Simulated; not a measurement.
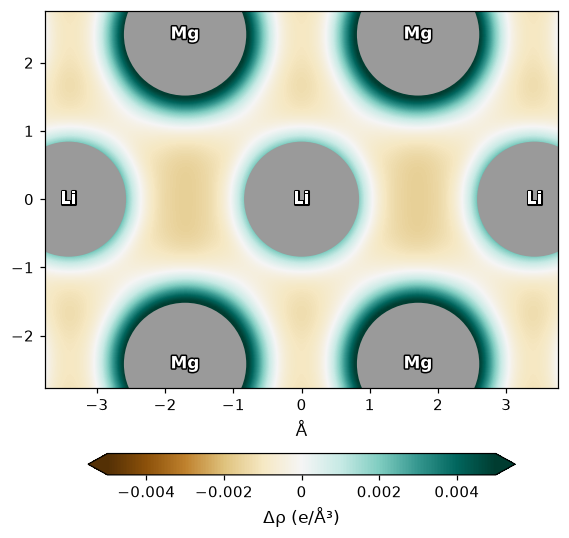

LiMg: difference of two self-consistent densities at the same geometry, ρ(LDA) − ρ(PBE), on the (110) plane of the conventional cell. Grey discs cover the cores, where the PAW densities can't be compared. Cores are masked to 0.8 Å (Li) and 0.9 Å (Mg).

Space group Pm-3m. The cell comes from a database of computed structures, not from a measurement.

Both runs: unnamed code, scalar-relativistic, plane waves and PAW, same cutoff, k-points and PAW files (made with PBE).

```
Li Mg
1.0
     3.41533    0.00000    0.00000
     0.00000    3.41533    0.00000
     0.00000    0.00000    3.41533
Li Mg
1 1
Direct
  0.00000 0.00000 0.00000
  0.50000 0.50000 0.50000
```

What differs between the two levels of theory?

Against PBE, and outside the masked cores, the largest gain lies at the edge of the masked core of Mg, and the largest loss, 0.002 e/Å³, lies 1.7 Å from a lithium nucleus.
- Bader charges are Li +0.80 and Mg −0.80 e with PBE and Li +0.78 and Mg −0.78 e with LDA. Among metals such charges hang on how the charge between the atoms is shared out.
- At this volume the pressure is 0 GPa with PBE and −1 GPa with LDA.

Run times: 12 s (LDA) and 13 s (base cell), on 1 thread of Arm Neoverse N1, with other jobs on the host.
